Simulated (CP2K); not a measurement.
## YTe: 6 runs along one coordinate

System: YTe (Fm-3m, 2 atoms in the cell).
Method: Kohn-Sham DFT of a periodic cell, PBE, GTH-PBE with UZH-TZVP basis, no spin polarisation (CP2K 2026.2).

The 6 runs differ only in the geometry, by an even scaling of the cell at fixed fractional positions. The structure derives from an entry of the Crystallography Open Database.

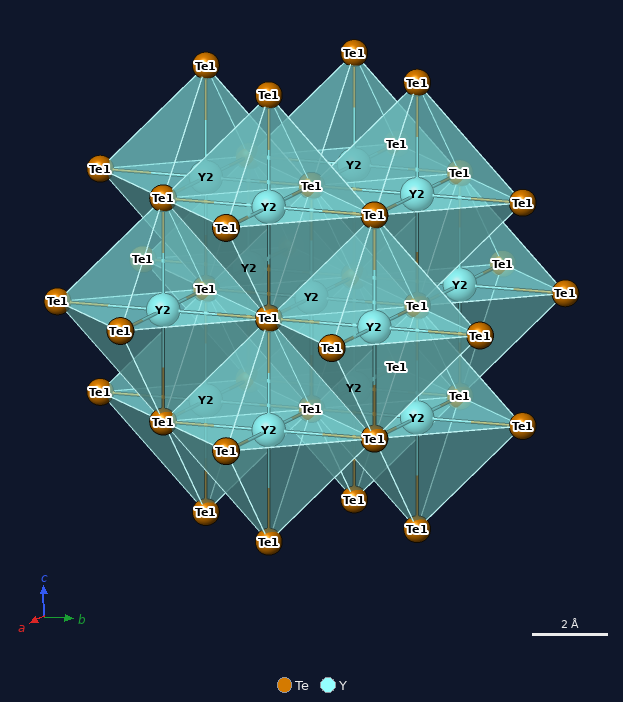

Figure 1. The structure of run 4 (polyhedral view of the cell 4 times as large as that of the calculation, set on its symmetry axes, seen slightly off an axis; polyhedra are completed across the faces of the cell; atoms are numbered from 1 in the order of the input).

### Input of run 4
```
&GLOBAL
  PROJECT yte_eos
  RUN_TYPE ENERGY_FORCE
  PRINT_LEVEL LOW
&END GLOBAL
&FORCE_EVAL
  METHOD QS
  STRESS_TENSOR ANALYTICAL
  &DFT
    BASIS_SET_FILE_NAME BASIS_MOLOPT_UZH
    POTENTIAL_FILE_NAME POTENTIAL_UZH
    WFN_RESTART_FILE_NAME previous-RESTART.kp
    &MGRID
      CUTOFF 450
      REL_CUTOFF 60
      NGRIDS 4
    &END MGRID
    &QS
      METHOD GPW
      EPS_DEFAULT 1.0E-10
    &END QS
    &KPOINTS
      SCHEME MONKHORST-PACK 8 8 8
      GAMMA_CENTERED T
      SYMMETRY T
      SYMMETRY_BACKEND SPGLIB
    &END KPOINTS
    &SCF
      SCF_GUESS RESTART
      EPS_SCF 1.0E-6
      MAX_SCF 100
      ADDED_MOS 13
      CHOLESKY OFF
      EPS_EIGVAL 1.0E-7
      &DIAGONALIZATION ON
        ALGORITHM STANDARD
      &END DIAGONALIZATION
      &MIXING ON
        METHOD BROYDEN_MIXING
        ALPHA 0.4
        BETA 1.5
        NBUFFER 8
      &END MIXING
      &SMEAR ON
        METHOD FERMI_DIRAC
        ELECTRONIC_TEMPERATURE [K] 580.226
      &END SMEAR
    &END SCF
    &XC
      &XC_FUNCTIONAL PBE
      &END XC_FUNCTIONAL
    &END XC
    &PRINT
      &KPOINTS ON
      &END KPOINTS
      &MULLIKEN ON
      &END MULLIKEN
      &MO ON
        ENERGIES T
        OCCUPATION_NUMBERS T
        &EACH
          QS_SCF 0
        &END EACH
        ADD_LAST NUMERIC
      &END MO
    &END PRINT
  &END DFT
  &SUBSYS
    &CELL
      A 4.3276816437 0.0000000000 0.0000000000
      B 2.1638408218 3.7478822429 0.0000000000
      C 2.1638408218 1.2492940810 3.5335372654
      PERIODIC XYZ
    &END CELL
    &COORD
      SCALED
      Te  0.0000000000 0.0000000000 0.0000000000
      Y   0.5000000000 0.5000000000 0.5000000000
    &END COORD
    &KIND Te
      BASIS_SET TZVP-MOLOPT-PBE-GTH-q6
      POTENTIAL GTH-PBE-q6
    &END KIND
    &KIND Y
      BASIS_SET TZVP-MOLOPT-PBE-GTH-q11
      POTENTIAL GTH-PBE-q11
    &END KIND
    &PRINT
      &ATOMIC_COORDINATES ON
      &END ATOMIC_COORDINATES
      &CELL ON
      &END CELL
      &SYMMETRY ON
      &END SYMMETRY
    &END PRINT
  &END SUBSYS
  &PRINT
    &FORCES ON
    &END FORCES
    &STRESS_TENSOR ON
    &END STRESS_TENSOR
  &END PRINT
&END FORCE_EVAL
```

Command:
```bash
OMP_NUM_THREADS=1 cp2k.psmp -i yte_eos.inp -o yte_eos.out
```

Lattice vectors (Å) and fractional positions of run 4:
```
   4.327682    0.000000    0.000000
   2.163841    3.747882    0.000000
   2.163841    1.249294    3.533537
Te  0.000000  0.000000  0.000000
Y   0.500000  0.500000  0.500000
```

Run 2 differs from it as follows:
```diff
-      A 4.3276816437 0.0000000000 0.0000000000
-      B 2.1638408218 3.7478822429 0.0000000000
-      C 2.1638408218 1.2492940810 3.5335372654
+      A 4.2411046848 0.0000000000 0.0000000000
+      B 2.1205523424 3.6729043972 0.0000000000
+      C 2.1205523424 1.2243014657 3.4628474746
```

### Results, with one run withheld

```csv
run,volume per atom (Å³),"free energy per atom, from the lowest run given (meV)",pressure (GPa)
1,26.409,74.19,8.64
2,26.971,?,?
3,27.533,27.20,4.88
4,28.656,4.05,1.82
5,29.218,0.00,0.51
6,29.780,0.32,−0.67
```

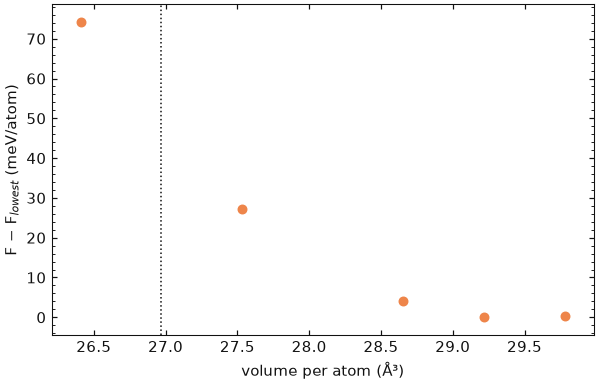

Figure 2. Free energy per atom of the runs given; the dotted line marks run 2.

What should run 2 give?

A cubic polynomial in V^(−2/3) (the Birch–Murnaghan form), fitted to the 5 runs given, misses them by under 0.01 meV per atom. With x = V^(−2/3) − 0.10774 Å⁻², it reads F = 9.4946 + 6850.4 x + 1.193e+06 x² + 1.518e+06 x³ (meV per atom). At run 2 it gives 47.40 meV per atom, and the run itself gives 47.40. The slope of the fit gives a pressure −dF/dV of 6.67 GPa there, and the run prints 6.67 GPa. The fit has its minimum at 29.453 Å³ per atom, where V d²F/dV² gives 62.7 GPa: the bulk modulus at this level, since symmetry fixes the shape and the positions.

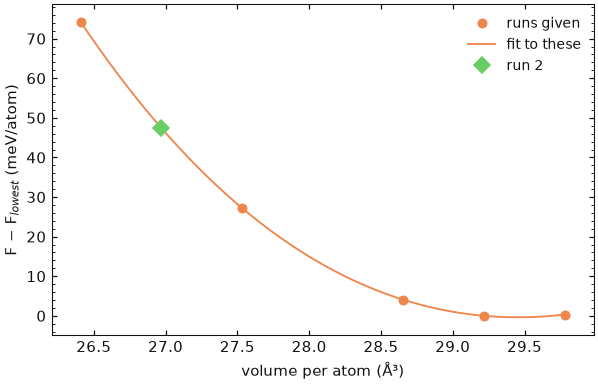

Figure 3. The fit and the withheld run.

### Some lines of the output (run 2)
```
[...]
 CELL| Volume [angstrom^3]:                                            53.941371
 CELL_REF| Volume [angstrom^3]:                                        53.941371
                        Smear method:                                FERMI_DIRAC
  Step     Update method      Time    Convergence         Total energy    Change
  Fermi energy:                                                 0.34702404209266
  Total energy:                                               -46.44084377656085
  Total energy (extrapolated to T->0):                        -46.44058232640156
 MO| E(Fermi):            0.347024 a.u.          9.443004 eV
 MO| Band gap:            0.113365 a.u.          3.084813 eV
```

Run times: 6 timed runs behind this (PBE single point; inputs of 2 atoms) needed 57 to 70 s of wall time each (median 62 s), on one thread of Arm Neoverse V2. The hosts were shared with other jobs.
